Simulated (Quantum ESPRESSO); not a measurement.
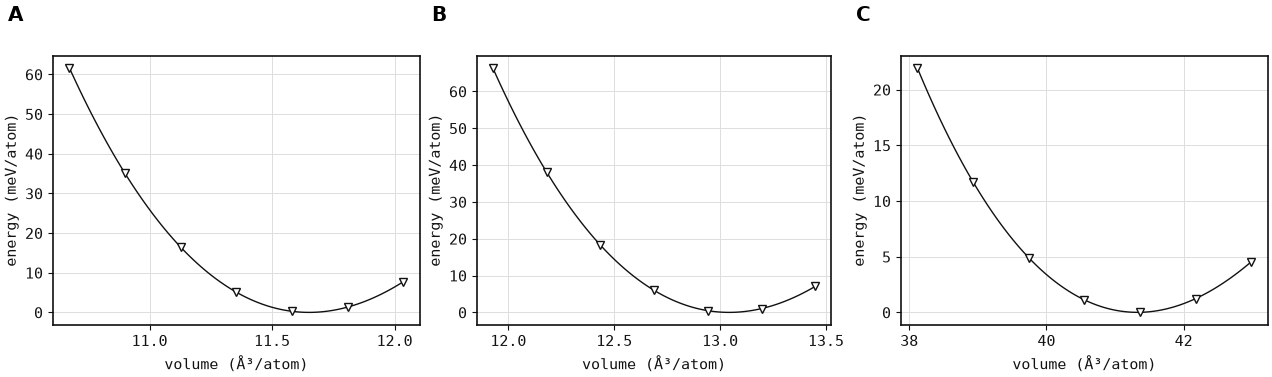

Each panel shows the energy against volume for one of these solids: I, Fmmm (No. 69); KTaO₃, Pm-3m (No. 221); TiO₂, I4_1/amd (No. 141).

Calculation (Quantum ESPRESSO 7.5): plane-wave DFT, no spin polarisation; energies at scaled volumes of the given cell, shape and fractions fixed, counted from the fit's minimum, third-order Birch-Murnaghan fit. Level: PBE.

Match the panels to the solids.

Answer. A is TiO₂ (energy from 0.27 meV/atom to 61.62 meV/atom, V0 11.65 Å³/atom, B0 207 GPa); B is KTaO₃ (energy from 0.47 meV/atom to 66.37 meV/atom, V0 13.04 Å³/atom, B0 189 GPa); C is I (energy from 0.00 meV/atom to 21.95 meV/atom, V0 41.33 Å³/atom, B0 23.8 GPa).

For I, limits of the calculation: the atomic fractions, and in a volume scan the shape, are frozen while scaling, which makes layered, chain and framework solids too stiff.

For TiO₂, limits of the calculation: the atomic fractions, and in a volume scan the shape, are frozen while scaling, which makes layered, chain and framework solids too stiff.

Cost: 3 timed runs behind this (PBE equation of state) needed 4.6 to 9.5 min of wall time each, on 1 to 2 threads or MPI ranks of various Arm Neoverse and Intel Xeon processors. Launch command of the longest: `OMP_NUM_THREADS=1 mpirun -n 2 pw.x -nk 2 -in pw.in > pw.out`. The hosts were shared with other jobs.
